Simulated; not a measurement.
# BN (P1): a series of runs, part 2 of 2

The steps go on from the part before.

### Step 4. Band structure, B3LYP

File input:

```
crystal:
  lattice:
    - [2.5080409239, 0.0, 0.0]
    - [-1.2467107647, 2.1762310413, 0.0]
    - [-0.6306650796, -1.0881155206, 3.02254]
  atoms:
    - { symbol: "N", position: [0.668506, 0.332385, 0.984999] }
    - { symbol: B, position: [0.979643, 0.983499, 0.001806] }
hamiltonian:
  xc: b3lyp
  pseudopotentials: { kind: paw }
kpoints:
  mp_grid: { grid: [7, 7, 5] }
  band_path:
    path:
      - [[0.0, 0.0, 0.0], [0.5, -0.5, 0.0], [0.5, -0.5, -0.5], [0.0, 0.0, -0.5], [0.0, 0.0, 0.0], [0.3772664522, 0.3772664522, -0.3772664522], [0.7093019284, -0.2906980716, -0.2093019284], [0.5, -0.5, 0.0]]
      - [[0.5, -0.5, -0.5], [0.6227335478, -0.3772664522, -0.6227335478]]
      - [[0.3772664522, 0.3772664522, -0.3772664522], [0.2906980716, 0.2906980716, -0.7906980716], [0.0, 0.0, -0.5]]
      - [[0.5, 0.0, -0.5], [0.0, 0.0, 0.0]]
    npoints: 4
scf:
  occupations: { method: fermi_dirac, width: 0.05 }
  n_extra_bands: 6
output:
  forces: true
  stress: true
  eigenvalues: true
  fatbands: false
```

Potentials or basis: built-in PAW.

Standard output:

```text
Warning: output.stress: scf.convergence.dr2_threshold = 1e-7 eV (the SCF's general default) is looser than the 2e-10 eV advised for a printed stress (1e-10 eV for each atom of the cell: 2). What an SCF threshold leaves in a stress goes as its square root, and in the free energy as the threshold itself, and one threshold admits the most on a small cell: of the crystals measured, under no hybrid functional and no lock of the moments, on runs that ended without the residual-converged pass, on stresses that held no estimate of that error, the worst erred by over 100 MPa in a component at 1e-7 eV an atom and by under 5 at 1e-10. Set scf.convergence.dr2_threshold to 2e-10 eV or tighter. The threshold is an SCF's pass mark: one that does not reach it within its budget of iterations ends unconverged, or closes short of it on a stop that the run arms, and scf.convergence.dr2_threshold's page says what that costs each kind of run
Warning: output.stress: scf.exx.energy_threshold = 1e-6 eV is looser than the 2e-8 eV advised for a stress under a hybrid functional (1e-8 eV for each atom of the cell: 2). Every SCF of the exchange loop can meet its threshold on dr2 while the loop round them stops early: no threshold on dr2 bounds what that leaves in the stress. Set scf.exx.energy_threshold to 2e-8 eV or tighter. The threshold is the loop's pass mark: a loop that does not reach it within its budget of cycles ends unconverged, and scf.exx.energy_threshold's page has the law
scf.n_extra_bands = 6 over 4 filled bands (N_el = 8.0): the run solves 10 bands
GPUs: using 1 of 1 available (devices: 1).
Engine: dft, x86_64-unknown-linux-gnu
Pseudopotentials: kind: paw
Pseudopotential: N, paw, valence charge 5, recommended cutoff 420 eV (normal), N.paw
Pseudopotential: B, paw, valence charge 3, recommended cutoff 420 eV (normal), B.paw
Functional definition: B3LYP
[... 98 lines left out ...]
  max |Σ_I F_I| component: 1.99e-5 eV/Å
--- Stress (GPa, compression-positive) ---
       -7.311216      -4.224300       0.536056
       -4.224484       2.906497       1.185276
        0.536061       1.185273      10.476471
  P = ⅓ Tr σ = 2.0239 GPa (20.239 kbar)
--- Band table (eV; the first three rows and the last of 123) ---
  k-point 0: bands = ["-14.3258", "1.2687", "2.4984", "4.2598", "12.5336", "17.5717", "19.7371", "20.5952", "22.4081", "32.9218"]
  k-point 1: bands = ["-14.1335", "-0.1367", "2.4908", "4.2437", "14.6435", "17.4864", "19.7397", "20.4439", "22.9724", "32.3734"]
  k-point 2: bands = ["-13.7894", "-1.8990", "2.4779", "4.2155", "17.2437", "17.7739", "19.7255", "20.0901", "24.8596", "31.8305"]
  k-point 122: bands = ["-11.6384", "-2.6132", "-0.5834", "3.8970", "13.6233", "16.8340", "19.2143", "24.3134", "25.0604", "29.0222"]
```

bands.tsv:

```text
# k_distance	band_0	band_1	band_2	band_3	band_4	band_5	band_6	band_7	band_8	band_9
# fermi_ev = 7.674189
# lock_threshold_ev = 1e-6
# [0, 0, 0] at k_distance = 0.000000
[... 23 lines left out ...]
1.447795	-18.669096	-12.576933	-7.036446	-2.486054	5.760815	8.674258	12.100541	14.112135	19.948365	20.068105
1.707642	-18.620820	-12.502690	-7.060023	-2.849514	4.984696	8.849296	12.911828	14.381974	20.318723	20.783656
[... 40 lines left out ...]
12.769431	-18.411739	-12.108529	-7.684887	-3.923071	3.982555	9.194327	13.634756	17.149020	20.768288	21.814566
13.153004	-19.264130	-10.722912	-7.380328	-4.555985	5.253694	9.170526	12.191717	17.582757	19.983578	20.184975
13.536576	-20.655380	-7.865718	-6.554147	-5.540568	6.840962	9.484448	10.588036	16.370338	17.438938	19.879334
13.920148	-21.650489	-6.217945	-5.664859	-4.797451	5.644718	10.068675	11.807621	13.295537	15.517786	23.215350
14.303721	-21.999957	-6.405452	-5.175798	-3.414434	4.859378	9.897545	12.062888	12.921000	14.733915	25.247593
```

Run time: 32 s. Hardware: 1 × NVIDIA H100 80GB HBM3 with 2 threads of AMD EPYC 7R13 (Zen 3), shared host; peak memory 1.7 GiB.

Results:

- Free energy: -544.9797 eV
- Pressure: 2.0 GPa
- Largest force: 2.758 eV/Å
- Band gap along the path: 4.40 eV, indirect (least direct gap 6.34 eV)

Forces on the atoms (eV/Å):
```
N   -1.677 -2.086  0.667
B    1.677  2.086 -0.667
```

Stress tensor (GPa, compression positive):
```
-7.31 -4.22  0.54
-4.22  2.91  1.19
 0.54  1.19 10.48
```

Levels at the corners of the path, in eV from the valence-band top:
```tsv
point	band 1	band 2	band 3	band 4	band 5	band 6	band 7	band 8	band 9
Γ	-19.75	-4.16	-2.93	-1.17	7.11	12.15	14.31	15.17	16.98
Y	-16.42	-10.33	-4.79	-0.24	8.01	10.92	14.35	16.36	22.20
T	-16.08	-9.78	-4.94	-2.42	4.40	11.04	17.54	21.98	23.46
Z	-19.15	-7.59	-2.95	-1.22	11.84	12.83	14.29	14.54	20.09
Γ	-19.75	-4.16	-2.93	-1.17	7.11	12.15	14.31	15.17	16.98
X	-15.67	-9.12	-7.46	-1.47	4.99	14.55	14.94	19.96	20.87
A1	-15.80	-8.99	-7.86	-1.36	7.10	14.55	16.60	16.85	20.33
Y	-16.42	-10.33	-4.79	-0.24	8.01	10.92	14.35	16.36	22.20
T	-16.08	-9.78	-4.94	-2.42	4.40	11.04	17.54	21.98	23.46
X1	-15.67	-9.12	-7.46	-1.47	4.99	14.55	14.94	19.96	20.87
X	-15.67	-9.12	-7.46	-1.47	4.99	14.55	14.94	19.96	20.87
A	-15.80	-8.99	-7.86	-1.36	7.10	14.55	16.60	16.85	20.33
Z	-19.15	-7.59	-2.95	-1.22	11.84	12.83	14.29	14.54	20.09
L	-16.16	-9.86	-5.44	-1.68	6.23	11.44	15.88	19.40	23.02
Γ	-19.75	-4.16	-2.93	-1.17	7.11	12.15	14.31	15.17	16.98
```

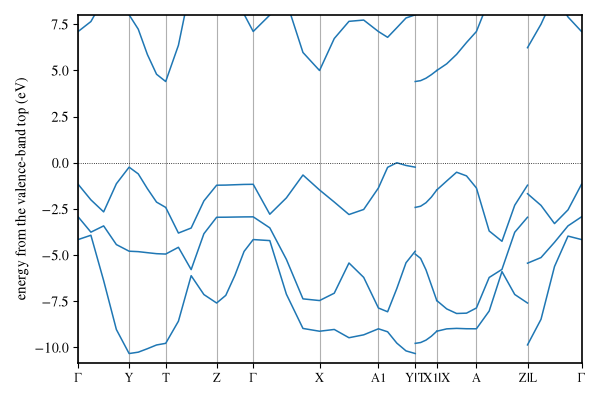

Bands along the path. Deeper bands lie below the picture.

Caveat: the k mesh is coarse (spacing up to 0.44 Å⁻¹), so the values aren't converged, least of all with exact exchange; the pressure holds a Pulay correction of +0.7 GPa for the finite cutoff; the PAW data sets come from PBE, with cores solved anew for the run's functional, which leaves a small shift of forces and pressure; forces of over 1 eV/Å show positions far from the minimum, so gaps and moduli don't describe the material at rest; the thresholds are loose for stress.

### Step 5. Overview

| level | pressure (GPa) | largest force (eV/Å) |
| --- | --- | --- |
| PBE0 | -0.6 | 2.81 |
| PBEsol0 | -3.1 | 2.82 |
| B3LYP | 2.0 | 2.76 |

Alike in all rows: task band structure; potentials or basis built-in PAW; no spin polarisation; cell as given; k mesh 7 × 7 × 5; cutoff (eV) 420; smearing fermi-dirac 0.05 eV; the mesh is coarse, so values aren't converged.

Caveats: all runs use coarse meshes; the PAW data sets come from PBE, with cores solved anew for the run's functional, which leaves a small shift of forces and pressure; forces of over 1 eV/Å show positions far from the minimum, so gaps and moduli don't describe the material at rest; the thresholds are loose for stress.

Total energies depend on the potentials used, so only differences within one code and one set of settings carry meaning.
